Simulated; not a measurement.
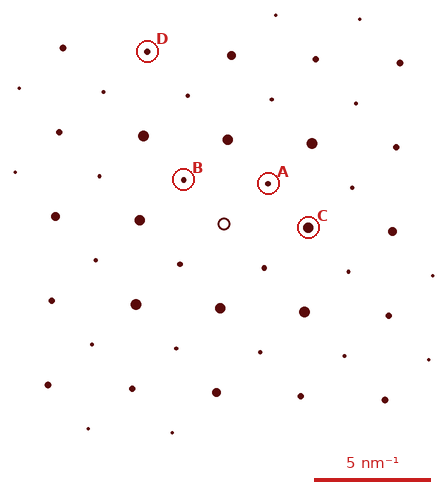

Kinematic zone-axis pattern, calculated for 200 keV electrons with B = 0.8 Å². The zone axis points towards the electron source and the pattern is seen from the source side.

The sample is BaTiO₃, space group Pm-3m (No. 221), a = 3.875 Å. Structure: the geometry relaxed (final pressure about 20 GPa) with DFT, PAW plane waves, r2scan.

```
Ba Ti O
1.0
     3.87543    0.00000    0.00000
     0.00000    3.87543    0.00000
     0.00000    0.00000    3.87543
Ba Ti O
1 1 3
Direct
  0.50000 0.50000 0.50000
  0.00000 0.00000 0.00000
  0.50000 0.00000 0.00000
  0.00000 0.50000 0.00000
  0.00000 0.00000 0.50000
```

Spot A is indexed -1 0 0 and spot B 0 -1 0.

**Give hkl for C, D.**

C = A − B = -1 1 0 (d = 2.740 Å). D = A + 3B = -1 -3 0 (d = 1.226 Å).

**Give [uvw].**

The cross product of A and B is parallel to [001]; every spot obeys hu + kv + lw = 0.

Run time: the run behind this (10 atoms in its input) took 2.8 min of wall time on 2 threads of Intel Xeon Platinum 8375C (Ice Lake), with a peak memory of 0.85 GiB. The host was shared, so the time is rough. The program was a development build.
